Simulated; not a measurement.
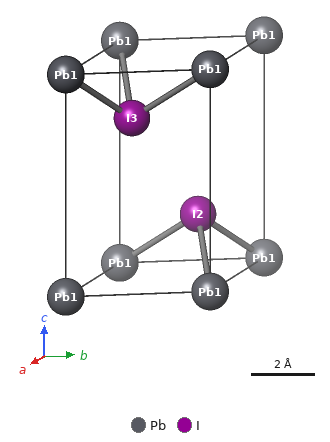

Figure 1. The structure (ball-and-stick view of the cell of the calculation, seen slightly off an axis; atoms are numbered from 1 in the order of the input).

# Run report: PbI$_{2}$, band-structure calculation

- system: PbI$_{2}$ (P-3m1, 3 atoms in the cell)
- method: DFT r2SCAN, scalar-relativistic, plane waves, PAW, no spin polarisation

The structure derives from an entry of the Crystallography Open Database. Figures and captions count atoms from 1; the log counts them from 0 in places.

## The program's output
```
scf.n_extra_bands = 7 over 24 filled bands (N_el = 48.0): the run solves 31 bands
Engine: dft, aarch64-unknown-linux-gnu
Pseudopotentials: kind: paw
Pseudopotential: Pb, paw, valence charge 14, recommended cutoff 500 eV (meta_gga), Pb.paw
Pseudopotential: I, paw, valence charge 17, recommended cutoff 500 eV (meta_gga), I.paw
Functional definition: r2SCAN
  parameter k0 = 0.174
  parameter k1 = 0.065
  parameter a1 = 4.9479
  exchange = r2scan_x(k0 = k0, k1 = k1, a1 = a1)
  correlation = r2scan_c
Crystal: 3 atoms, lattice volume = 135.676 Å³
Basis set: ecut = 500 eV, 3453 PW (Γ), exchange–correlation on 144×144×216 points (64 copies of the dense FFT grid, shifted against one another)
Bands: 31, of which v1, the nominal top of the filled ones, is band 24 counted from 1 (23 counted from 0)
Symmetry: 12 space group operations
Space group: P-3m1 (ITA 164), of the structure as read, at distance tolerance 5.1e-5 Å
k-points: 24 of 144
Non-local potential: Pb, projectors of the file, l = 0: 2, l = 1: 2, l = 2: 2, l = 3: 2
Non-local potential: I, projectors of the file, l = 0: 2, l = 1: 2, l = 2: 2, l = 3: 2
PAW form: soft (Blöchl's): semilocal exchange-correlation on the pseudo side does not see the compensation charge
PAW frozen core: Pb, regenerated for the run's functional (the file was generated under x = pbe(κ = 0.804, μ = 0.2195149727645171), c = pbe(β = 0.06672455060314922))
PAW frozen core: I, regenerated for the run's functional (the file was generated under x = pbe(κ = 0.804, μ = 0.2195149727645171), c = pbe(β = 0.06672455060314922))
PAW one-centre angular grid: Pb, 590 points (default); XC on 160 Gauss nodes
PAW one-centre angular grid: I, 590 points (default); XC on 160 Gauss nodes
Initial density: superposition of atomic densities (neutral atoms: chi_scale 0, normalization atom), corrected by the library's trained network
Initial wavefunctions: pseudopotential atomic-orbital guess
Functional: x = r2scan, c = r2scan; τ floored in thin density (d = 2e-4 eV/Å³)
SCF iter   1: F=—  HF=-26979.203198 eV  |F-HF|=—  |Δ(HF+E_count)|=         —  Δρ=3.55e-3  dr2=1.67e-2  dr2_τ=2.63e-3  ethr=1.77e-3  ⟨swp⟩=10.1  Hψ=4155  notcnv=0
preconditioner: auto → Resta (q_TF=auto, 2.294 Å⁻¹)  ε∞=2.3  [insulator: Δε(μ)=2.758 eV  Ē_g=15.031 eV  σ=0.020 eV  W_gap=1.00  n_scr=22 (ndim 8)  ℏωp=16.9 eV  f_vac=0.168  D(μ)=0.00/eV (n_scr^D=0)  ε∞_Penn≈2.3]
SCF iter   2: F=—  HF=-26979.204180 eV  |F-HF|=—  |Δ(HF+E_count)|=   9.82e-4  Δρ=1.50e-3  dr2=2.92e-3  dr2_τ=8.85e-5  ethr=3.48e-5  ⟨swp⟩=2.8  Hψ=1426  notcnv=0  defer=61
SCF iter   3: F=—  HF=-26979.204042 eV  |F-HF|=—  |Δ(HF+E_count)|=   1.38e-4  Δρ=3.82e-4  dr2=2.47e-4  dr2_τ=1.40e-5  ethr=6.09e-6  ⟨swp⟩=2.0  Hψ=1366  notcnv=0  defer=61
SCF iter   4: F=—  HF=-26979.204067 eV  |F-HF|=—  |Δ(HF+E_count)|=   2.54e-5  Δρ=1.62e-4  dr2=2.82e-5  dr2_τ=1.37e-6  ethr=5.15e-7  ⟨swp⟩=3.0  Hψ=1377  notcnv=0  defer=61
SCF iter   5: F=—  HF=-26979.204097 eV  |F-HF|=—  |Δ(HF+E_count)|=   2.96e-5  Δρ=4.95e-5  dr2=3.32e-6  dr2_τ=1.39e-7  ethr=5.88e-8  ⟨swp⟩=2.1  Hψ=976  notcnv=0  defer=61
SCF iter   6: F=—  HF=-26979.204099 eV  |F-HF|=—  |Δ(HF+E_count)|=   1.68e-6  Δρ=1.30e-5  dr2=1.61e-7  dr2_τ=8.97e-9  ethr=6.91e-9  ⟨swp⟩=3.0  Hψ=1440  notcnv=0  defer=61
SCF iter   7: F=-26979.204099 eV  HF=-26979.204099 eV  |F-HF|=1.19e-8  |Δ(HF+E_count)|=   1.47e-7  Δρ=2.73e-6  dr2=8.22e-9  dr2_τ=4.04e-10  ethr=2.08e-10  ⟨swp⟩=15.9  Hψ=6125  notcnv=0
SCF 1 converged in 7 iterations: F = -26979.204099 eV  dr2 = 8.22e-9
  greatest PAW one-centre occupation: 0.999 electrons in one spin orbital (limit 2), on the I atom at site 2 (counted from 0), in its partial waves of l = 2
```

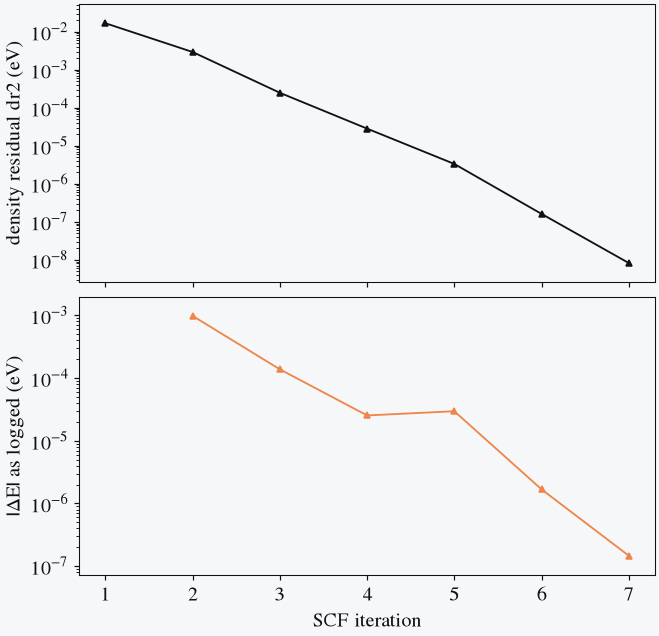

Figure 2. Convergence of the self-consistent field: density residual dr2 and size of the energy change against the SCF iteration. The residual falls at every step.

```
NSCF: frozen V_eff on 129 k-points
NSCF: frozen V_eff on 62 k-points
SCF converged after 7 iterations
Free energy (F): -26979.204099 eV
Harris-Foulkes:  -26979.204099 eV  (|F-HF|=1.19e-8)
Internal energy: -26979.204099 eV  (E = F + TS)
E sigma→0 (E₀):  -26979.204099 eV
Fermi energy:    5.200666 eV
--- Per-component energies (eV) ---
  E_band       = -950.144841
  E_kinetic    = 661.804896
  E_local      = -5800.232321  (includes V_loc(G=0)·N_el)
  E_nonlocal   = 169.149682
  E_hartree    = 2804.086938
  E_xc         = -449.836270
  E_vxc        = -423.858435  (∫ρ·V_xc dr)
  E_paw        = -20107.490573  (= ΣΔE_a)
  E_vpaw       = -1192.207928  (= ΣTr[D̂ρ^β])
  E_aug_tail   = -0.000036  (compensation charges beyond the density's cutoff)
  E_vtau       = 27.023419  (kinetic-family band-sum trace: ∫τ·v_τ [+ j·A + Jᵃ·Aᵃ] dr)
  E_ewald      = -4257.798023
  E_core_change = 1.111608  (= ΣΔE_core)
  E_smearing   = -0.000000  (= −TS)
  E_closure    = -0.000000  (closes the sum)
  Σ components = -26979.204099   (vs F -26979.204099, Δ=0.00e0)
--- Forces (eV/Å), atoms counted from 1 ---
  atom   1  Pb     0.00000000     0.00000000     0.00000000
  atom   2  I      0.00000000    -0.00000000    -0.00239113
  atom   3  I      0.00000000     0.00000000     0.00239113
  max |Σ_I F_I| component: 4.34e-19 eV/Å
--- Stress (GPa, compression-positive) ---
       -0.038798      -0.000000      -0.000000
        0.000000      -0.038798       0.000000
       -0.000000       0.000000       0.004030
  P = ⅓ Tr σ = -0.0245 GPa (-0.245 kbar)
--- Band table (eV; the first three rows and the last of 24) ---
  k-point 0: bands = ["-40.7347", "-40.7347", "-40.7346", "-40.7346", "-40.7321", "-40.7321", "-40.7320", "-40.7320", "-40.7310", "-40.7309", "-12.7733", "-12.7733", "-12.7653", "-12.7577", "-12.7577", "-8.4020", "-7.7508", "-2.9245", "2.9369", "2.9369", "2.9459", "3.0728", "3.0728", "3.2037", "6.7520", "7.5818", "7.5818", "10.6559", "11.9964", "12.3540", "12.3540"]
  k-point 1: bands = ["-40.7347", "-40.7347", "-40.7346", "-40.7346", "-40.7321", "-40.7321", "-40.7320", "-40.7320", "-40.7310", "-40.7309", "-12.7733", "-12.7733", "-12.7653", "-12.7577", "-12.7577", "-8.3569", "-7.8144", "-2.8627", "2.5179", "2.8864", "2.8864", "3.1353", "3.1353", "3.6089", "6.6652", "7.5222", "7.5222", "10.9233", "11.7676", "12.0953", "12.0953"]
  k-point 2: bands = ["-40.7347", "-40.7347", "-40.7346", "-40.7346", "-40.7321", "-40.7321", "-40.7320", "-40.7320", "-40.7309", "-40.7309", "-12.7733", "-12.7733", "-12.7653", "-12.7577", "-12.7577", "-8.2989", "-7.8905", "-2.7996", "2.2840", "2.8540", "2.8540", "3.1798", "3.1798", "3.8213", "6.5800", "7.4644", "7.4644", "11.0577", "11.9182", "11.9182", "12.1114"]
  k-point 23: bands = ["-40.7346", "-40.7346", "-40.7346", "-40.7346", "-40.7321", "-40.7321", "-40.7321", "-40.7320", "-40.7308", "-40.7308", "-12.7900", "-12.7900", "-12.7552", "-12.7552", "-12.7545", "-7.6505", "-7.6505", "-3.5645", "1.1783", "1.1783", "1.4895", "3.1266", "3.1266", "3.8084", "7.7989", "7.7989", "8.4892", "11.4347", "12.0838", "12.0838", "12.4861"]
--- Löwdin populations: 3 sites ---
  site symbol       q [e]
     0     Pb     13.5161
     1      I     17.2012
     2      I     17.2012
  spilling = 0.001697 (of n_electrons = 48.000000)
--- Bader charges: 3 sites ---
  site symbol  charge [e]  shift [e]
     0     Pb      1.0161     0.0000
     1      I     -0.5080     0.0000
     2      I     -0.5080     0.0000
  estimated error of the sums over rays = 3.3e-4 e
```

## File bader_charges.tsv
```
# site	symbol	x_ang	y_ang	z_ang	partial_charge_e	electrons	volume_ang3	relative_density_drop	shared_charge_e	partial_wave_shift_e
# quadrature_error_electrons = 3.3e-4
0	Pb	0.0000	0.0000	0.0000	1.01610	80.98390	27.28	-	1.01610	0.00000
1	I	0.0000	2.6752	1.8590	-0.50804	53.50804	52.81	-	-0.50804	0.00000
2	I	2.3168	1.3376	5.4377	-0.50804	53.50804	52.81	-	-0.50804	0.00000
```

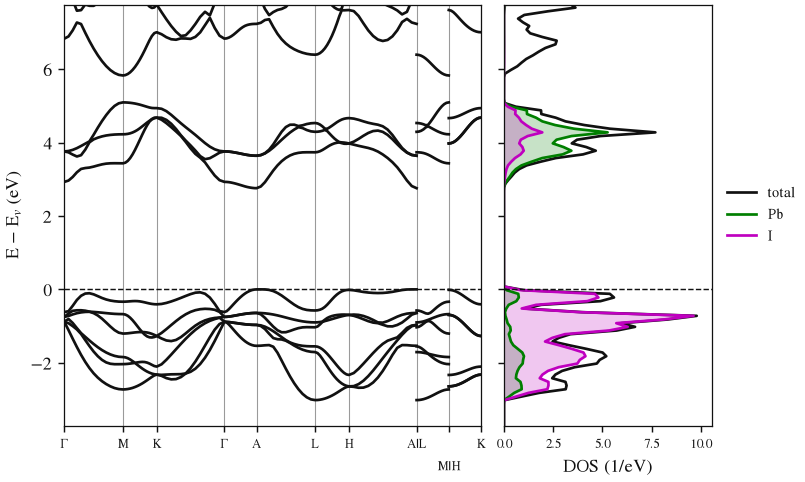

Figure 3. Band structure along Γ–M–K–Γ–A–L–H–A|L–M|H–K and density of states (projected on Löwdin-orthogonalised atomic shells), with energies from the valence-band top. There is a gap of 2.76 eV on this path, direct, at A.

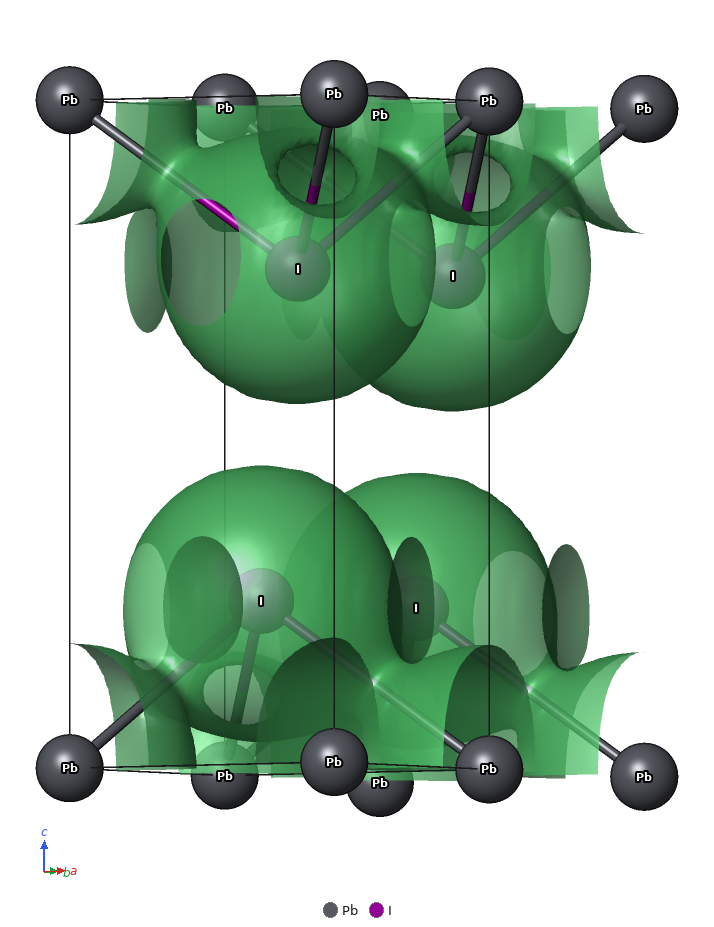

Figure 4. Isosurface of the valence charge density (pseudo) at 0.15 e/Å³ (green), seen at an oblique angle. Sticks mark near contacts. The outline is the cell set on symmetry axes. At this value the density is joined into sheets; it holds about 90 % of the electrons treated as valence (semicore included). On the grid the lowest density along these lines, outside the cores, is 0.19 e/Å³ (Pb–I, 3.26 Å). In a PAW calculation such maps are meaningful between the atoms, not at the nuclei.

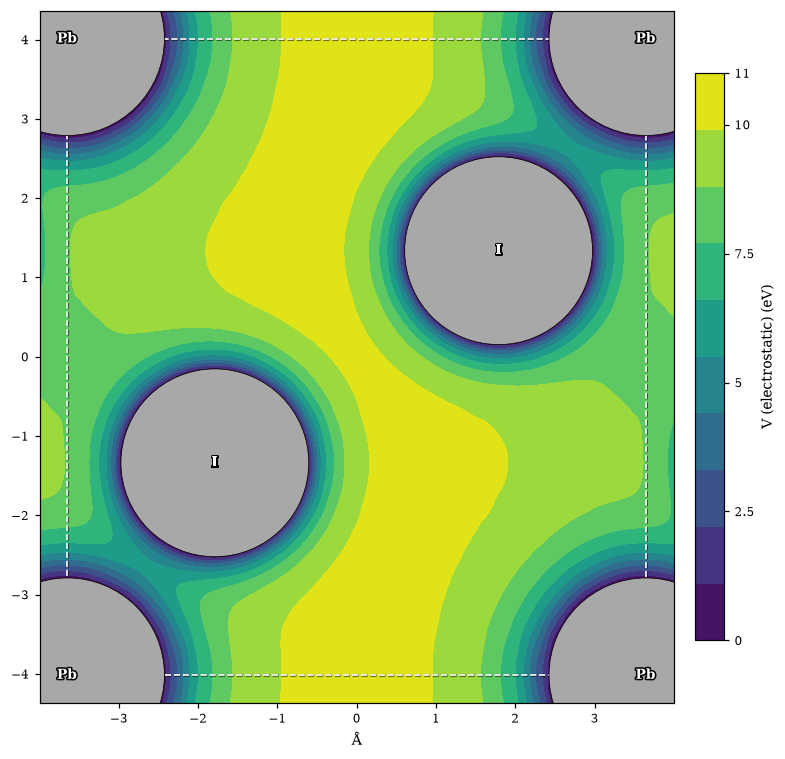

Figure 5. Electrostatic potential (local pseudopotential plus Hartree) felt by an electron on the (110) plane of the conventional cell. Grey discs, where drawn, cover atomic cores. The plane passes through Pb and I nuclei. Outside the cores the potential energy rises away from the atoms and is highest about 2.5 Å from the nearest atoms; outside the discs it spans about 10 eV, and its zero is arbitrary.

This output came from the following input.

## The input
```yaml
crystal:
  lattice:
    - [4.633644693, 0.0, 0.0]
    - [-2.3168223465, 4.0128540163, 0.0]
    - [0.0, 0.0, 7.2967112095]
  atoms:
    - { symbol: Pb, position: [0.0, 0.0, 0.0] }
    - { symbol: I, position: [0.3333333333, 0.6666666667, 0.2547737147] }
    - { symbol: I, position: [0.6666666667, 0.3333333333, 0.7452262853] }
basis:
  ecutwfc: 500
kpoints:
  mp_grid: { grid: [6, 6, 4] }
  band_path:
    path:
      - [[0.0, 0.0, 0.0], [0.5, 0.0, 0.0], [0.33333333, 0.33333333, 0.0], [0.0, 0.0, 0.0], [0.0, 0.0, 0.5], [0.5, 0.0, 0.5], [0.33333333, 0.33333333, 0.5], [0.0, 0.0, 0.5]]
      - [[0.5, 0.0, 0.5], [0.5, 0.0, 0.0]]
      - [[0.33333333, 0.33333333, 0.5], [0.33333333, 0.33333333, 0.0]]
    npoints: 14
hamiltonian:
  xc: r2scan
scf:
  occupations: { method: gaussian, width: 0.02 }
  n_extra_bands: 7
output:
  forces: true
  stress: true
  eigenvalues: true
  populations: true
  dos: { projected: true, de: 0.02, nscf_kmesh: { grid: [9, 9, 6] } }
  bader: true
  write_density: true
  write_potential: true
  elf: true
  volumetric_format: npy
```

Command:
```bash
dft run input.yaml --threads 1 --pin off --max-ram 2560MiB --backend cpu --events-out ev --progress --plain --runs-dir out
```

## Key numbers

| quantity | value |
| --- | --- |
| outcome | converged |
| space group (tolerance 0.01 Å) | P-3m1 (164) |
| electrons treated | 48 |
| free energy | −26979.2041 eV |
| Fermi energy | 5.201 eV |
| gap on the k-point mesh | 2.76 eV |
| gap on the band path | 2.76 eV |
| pressure | −0.02 GPa |
| largest force (length of the vector) | 0.002 eV/Å |
| hardware | 1 thread of Arm Neoverse V2, 24 GiB of memory available, shared host |
| wall time | 63 s |
| peak memory | 0.79 GiB |

## Notes

Spin–orbit coupling is left out, which matters for Pb.
